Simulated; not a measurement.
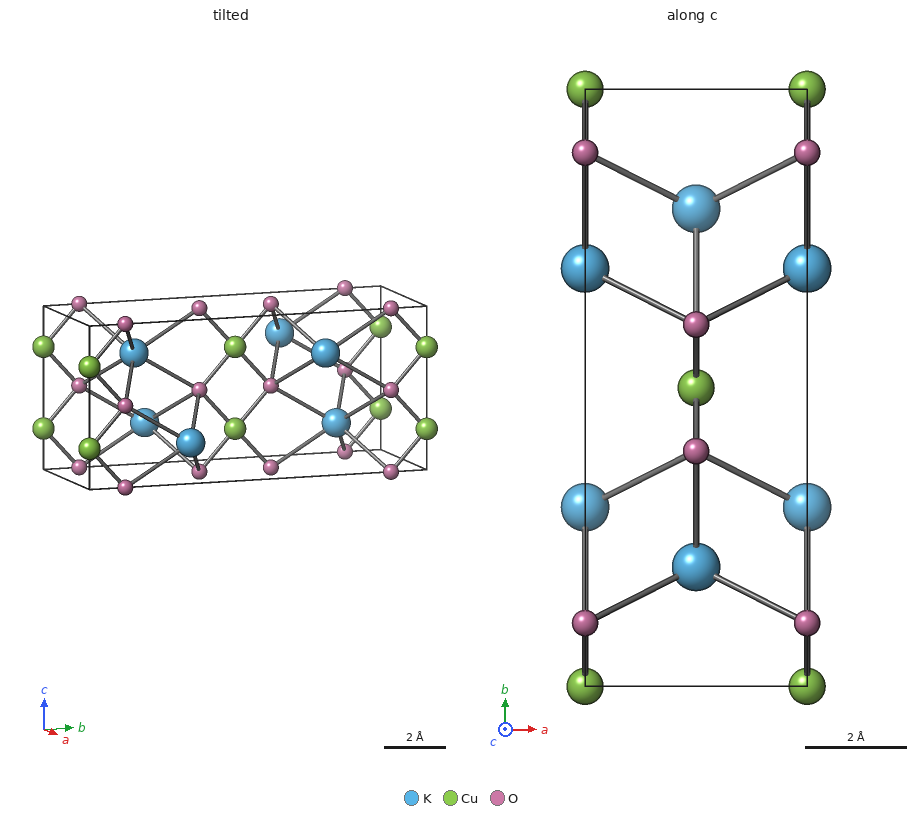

The figure gives a ball-and-stick picture of the atoms, viewed slightly off an axis and along the c axis. Thin lines show the conventional unit cell, with boundary atoms drawn in all their periodic places. Cell: a = 4.42 Å, b = 11.89 Å, c = 5.48 Å, α = 90.00°, β = 90.00°, γ = 90.00°.

The model is a structure as deposited in the Crystallography Open Database, scaled to 103.5 % of the listed volume; its atoms and cell weren't optimised. It went into a calculation with the program.

Summary of the structure:

Answer. It has the composition KCuO2. The space group is Cmcm (No. 63); the lattice is base-centred orthorhombic. Atoms per cell: 16 (4 K, 4 Cu, 8 O). Around each K lie six O at about 2.7 to 2.8 Å. Each Cu is bonded to four O in a square planar arrangement at about 1.9 Å. O is surrounded by three K and two Cu in a distorted trigonal bipyramidal arrangement (about 2.7 to 2.8 Å to K, 1.9 Å to Cu). Some metal-metal contacts may not be counted. With all bonds counted the structure is a three-dimensional framework. Leaving out the bonds to K, what remains is CuO2 chains along [001].

Theory: DFT, PAW plane waves, PBE+U. Numerical settings: E_cut = 420 eV, k-points about 0.25 Å⁻¹ apart, cold smearing of 0.096 eV, U_eff = 4.18 eV on Cu d, no spin polarisation.

What does the calculation say: metal or gapped?

Answer. A semiconductor at this level, with a gap of 1.02 eV on the k-mesh.

What charge does Bader's analysis assign to each element?

Answer. K +0.85 e; Cu +1.09 e; O -0.97 e.

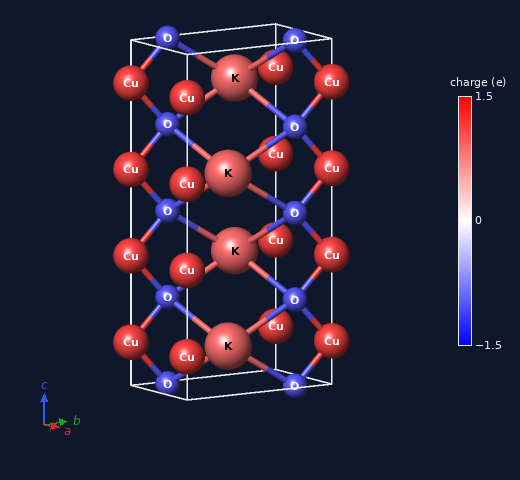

The atoms coloured by those charges. The run's cell of 16 atoms is drawn in a reduced setting, so axes and origin can differ from the first picture.

Is the structure in equilibrium?

Answer. No. The largest force is 0.34 eV/Å. The pressure is -0.6 GPa. The stress isn't hydrostatic: its largest component is 1.8 GPa in size.

The run behind this (16 atoms in its input) took 1.7 min (wall time) on one thread (processor not recorded). The program was a development build.
